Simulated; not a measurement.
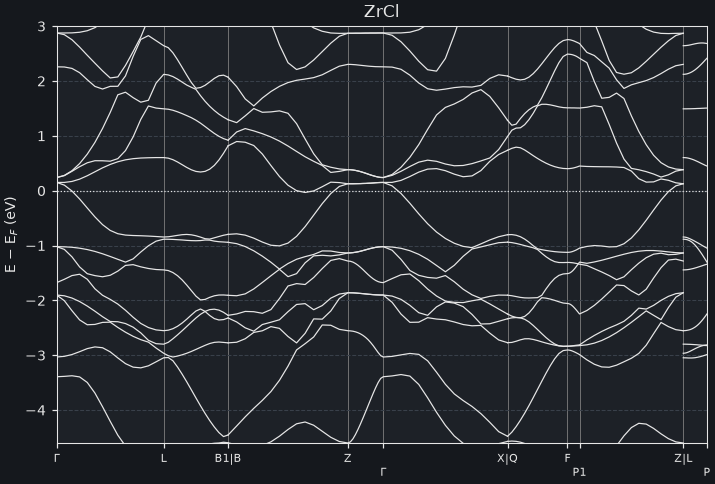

Band structure. Energies are counted from the Fermi level.

The input:

```yaml
crystal:
  lattice:
    - [1.705, 0.984382209, 8.8866666667]
    - [-1.705, 0.984382209, 8.8866666667]
    - [0.0, -1.9687644179, 8.8866666667]
  atoms:
    - { symbol: Zr, position: [0.8724, 0.8724, 0.8724] }
    - { symbol: Zr, position: [0.1276, 0.1276, 0.1276] }
    - { symbol: Cl, position: [0.6292, 0.6292, 0.6292] }
    - { symbol: Cl, position: [0.3708, 0.3708, 0.3708] }
hamiltonian:
  xc: pbe
  pseudopotentials: { kind: paw }
kpoints:
  mp_grid: { grid: [7, 7, 7] }
  band_path:
    path:
      - [[0.0, 0.0, 0.0], [0.5, 0.0, 0.0], [0.5, 0.174846764, -0.174846764]]
      - [[0.825153236, 0.5, 0.174846764], [0.5, 0.5, 0.5], [0.0, 0.0, 0.0], [0.337423382, 0.0, -0.337423382]]
      - [[0.662576618, 0.337423382, 0.0], [0.5, 0.5, 0.0], [0.662576618, 0.662576618, 0.174846764], [0.5, 0.5, 0.5]]
      - [[0.5, 0.0, 0.0], [0.825153236, 0.337423382, 0.337423382]]
    npoints: 14
scf:
  occupations: { method: fermi_dirac, width: 0.05 }
  n_extra_bands: 10
output:
  forces: true
  stress: true
  eigenvalues: true
  fatbands: false
```

System: ZrCl, space group R-3m, 4 atoms in the primitive cell.

Level of theory: PBE, built-in PAW, no spin polarisation, no spin-orbit coupling, 7×7×7 k mesh, 420 eV cutoff, Fermi-Dirac smearing of 0.05 eV.

Metal, semiconductor or insulator?

A metal: bands cross the Fermi level along this path.

Which levels at F lie nearest to the Fermi level?

At F the nearest levels lie 1.12 eV below and 0.40 eV above the Fermi level.

Forces of over 1 eV/Å show positions far from the minimum, so gaps and moduli don't describe the material at rest. The k mesh is thin for a metal, so its Fermi level is uncertain. In reduced coordinates of the cell that was run, L is (0.5, 0, 0), B1 is (0.5, 0.175, −0.175), B is (0.825, 0.5, 0.175), Z is (0.5, 0.5, 0.5), X is (0.337, 0, −0.337), Q is (0.663, 0.337, 0), F is (0.5, 0.5, 0), P1 is (0.663, 0.663, 0.175) and P is (0.825, 0.337, 0.337).

Timing: the PBE band structure behind this (4 atoms in its input) took 5.7 s of wall time on 2 threads of Arm Neoverse V1, with a peak memory of 0.41 GiB. Launch command: `dft run input.yaml --threads 2 --pin off --max-ram 5632MiB --backend cpu --events-out ev --progress --plain --runs-dir out`. The host was shared, and the program was a development build.
